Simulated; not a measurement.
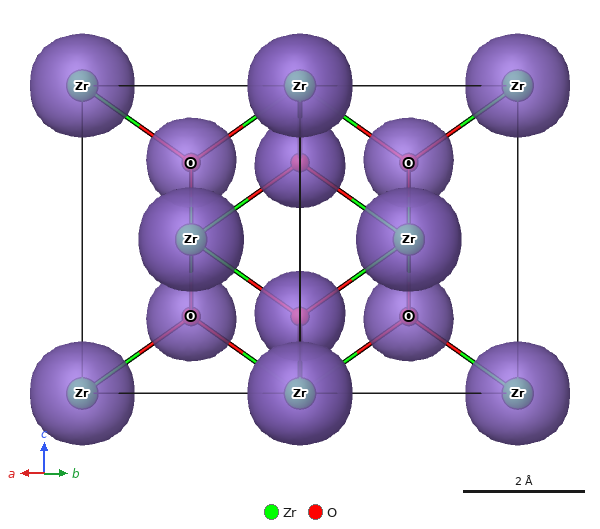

The picture shows: ZrO$_{2}$. Isosurface of the valence pseudo-density at 1 e/Å³ (purple), seen along [110]. Sticks mark near contacts.

Space group Fm-3m; a cell that goes back to a database of computed crystals (as listed there, or changed since), not necessarily the ambient phase; computed pressure about −5 GPa in this cell.

Theory: Kohn-Sham DFT of a periodic cell, r2SCAN, built-in PAW.

In a PAW calculation such maps are meaningful between the atoms, not at the nuclei.

```
CELL_PARAMETERS angstrom
5.12386 0.00000 0.00000
0.00000 5.12386 0.00000
0.00000 0.00000 5.12386
ATOMIC_POSITIONS crystal
Zr 0.00000 0.00000 0.00000
Zr 0.50000 0.50000 0.00000
Zr 0.50000 0.00000 0.50000
Zr 0.00000 0.50000 0.50000
O 0.75000 0.25000 0.25000
O 0.25000 0.75000 0.25000
O 0.25000 0.25000 0.75000
O 0.75000 0.75000 0.75000
O 0.25000 0.25000 0.25000
O 0.75000 0.75000 0.25000
O 0.75000 0.25000 0.75000
O 0.25000 0.75000 0.75000
```

Question: How is the density connected at this value?

Answer: At this value the density breaks into separate islands; it holds about 65 % of the electrons treated as valence (semicore included). It bridges none of the near contacts. It is pinched off along the shortest Zr–O (2.22 Å) contacts. On the grid the lowest density along these lines, outside the cores, is 0.5 e/Å³ (Zr–O, 2.22 Å).

Question: Does the calculation make it a metal, or give it a gap?

Answer: It is gapped, with a Kohn–Sham gap of 3.9 eV on the k-point mesh (the band edges may lie off the mesh, which would make the gap smaller).

Timing: a run of the r2SCAN single point behind this (3 atoms in its input) needed 2.4 s (wall time) on one thread of Intel Xeon at 2.3 GHz, with a peak memory of 0.41 GiB. The command was `dft run input.yaml --threads 1 --pin off --max-ram 3584MiB --backend cpu --events-out ev --progress --plain --runs-dir out`. The host was shared with other jobs. The program was a development build.
